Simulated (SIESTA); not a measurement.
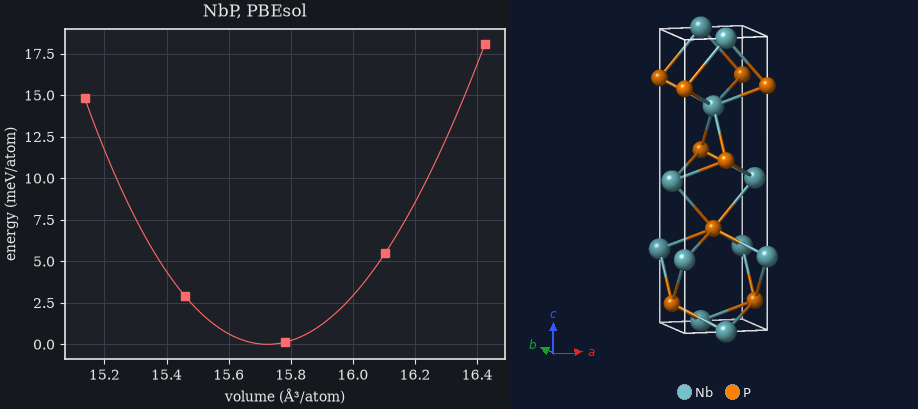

The picture above shows the energy against volume for NbP, space group I4_1md (No. 109). The conventional cell is drawn beside the plot.

Cell as given: a = 6.210 Å, b = 6.210 Å, c = 6.210 Å, α = 148.70°, β = 148.70°, γ = 44.85°; 4 atoms.

How it was computed, with SIESTA 5.4.2: DFT in numerical atomic orbitals with pseudopotentials, no spin polarisation; energies at scaled volumes of the given cell, shape and fractions fixed, counted from the fit's minimum, third-order Birch-Murnaghan fit. Level: PBEsol.

- k mesh: 11×11×11
- occupations: Fermi–Dirac
- smearing width: 0.05 eV
- potentials: PseudoDojo 0.4 standard, converted to PSML, two zetas on semicore shells
- program settings: basis DZP, mesh cutoff 800 Ry

### What equilibrium volume and bulk modulus follow from the curve?

A third-order Birch–Murnaghan fit gives V0 = 15.72 Å³/atom, B0 = 201 GPa and B′ = 4.5.

Keep in mind: mulliken charges mean little with such far-reaching orbitals; the atomic fractions, and in a volume scan the shape, are frozen while scaling, which makes layered, chain and framework solids too stiff.

Cost: the PBEsol equation of state behind this (4 atoms in its input) took 34 min of wall time on one thread of Intel Xeon Platinum 8375C (Ice Lake). The host was shared with other jobs, which can slow a run.
